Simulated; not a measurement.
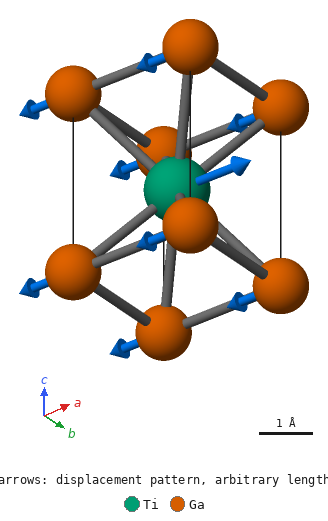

The lowest optical mode of a crystal of TiGa, space group P4/mmm (No. 123), at the zone centre. The blue arrows are the displacements of the atoms (eigenvector over the root of the mass), of arbitrary overall length and sign. The picture is a ball-and-stick view of the cell of the calculation, seen from a free direction.

Computed with DFT PBE, scalar-relativistic, plane waves, PAW. (plane-wave cutoff 420 eV; k-point mesh 20 × 20 × 14; occupations fermi dirac; smearing width 0.15 eV; no spin polarisation)

The frequencies depend somewhat on the k-mesh and the smearing.

Is this crystal at a minimum with respect to the drawn distortion?

Answer. Yes: this softest mode has a real frequency, and so have all others here. That speaks for this wave vector alone: the rest of the zone isn't judged here. This is the E_u mode (doubly degenerate; one member of the set is drawn) at 188 cm⁻¹, the lowest optical level, infrared-active by symmetry. The Ti sublattice moves against the Ga sublattice, along a; the kinetic energy is shared as Ti 59 %, Ga 41 %. In this calculation the crystal has no gap, so free carriers would screen its infrared response.

Time and hardware: the PBE phonon run behind this needed 5.5 min on one thread of AMD EPYC (Zen 3), with a peak memory of 1.8 GiB. The command was `dft run input.yaml --threads 1 --pin off --max-ram 2560MiB --backend cpu --events-out ev --progress --plain --runs-dir out`. The host was shared, so the time is rough. The program was a development build.
